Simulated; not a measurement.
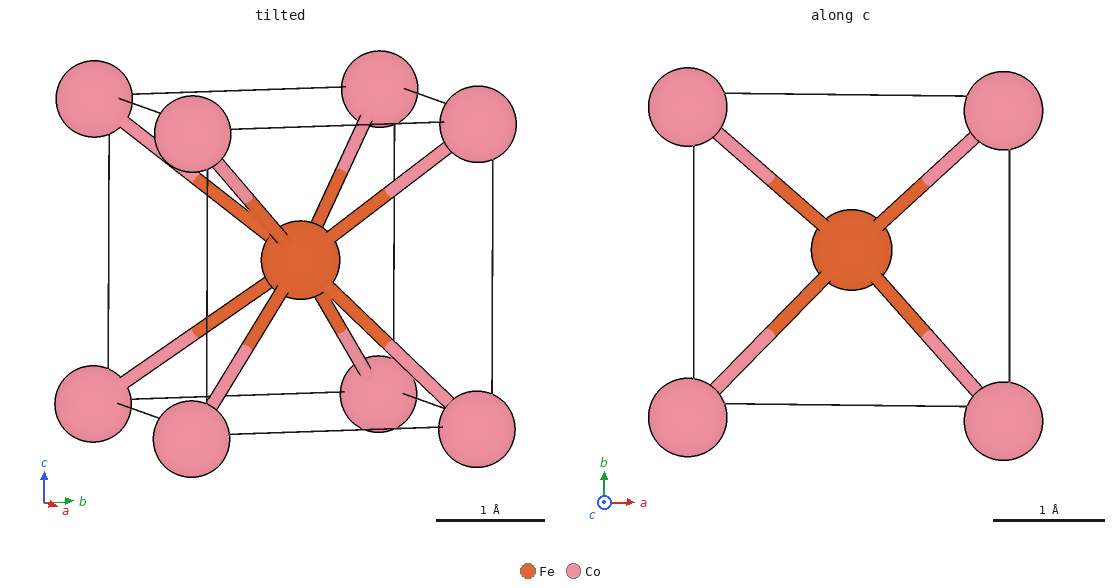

Ball-and-stick representation of a periodic structure, projected slightly off an axis and along the c axis. The wireframe shows the unit cell.

Edges and angles: a = 2.86 Å, b = 2.81 Å, c = 2.86 Å, α = 90.44°, β = 89.31°, γ = 90.68°.

> What composition does the cell have?

FeCo. The cell holds 1 Fe, 1 Co, counting shared atoms by their share.

> Which higher symmetry does the arrangement come close to?

It is a distorted form of a primitive cubic structure, space group Pm-3m (No. 221) within 0.45 Å: caesium chloride (CsCl, B2) type.

Its origin is a structure as deposited in the Crystallography Open Database. The cell was then strained or its atoms displaced on purpose. It was run through an electronic-structure code as a DFT input.

At this level of theory the cell isn't at rest (force components up to 1.1 eV/Å), so its distances can differ from those at equilibrium, the more so the softer the solid.

The r2SCAN single point behind this (2 atoms in its input) took 98 s of wall time on 4 threads of Arm Neoverse V2, with a peak memory of 1.4 GiB. The host was shared, and the program was a development build.
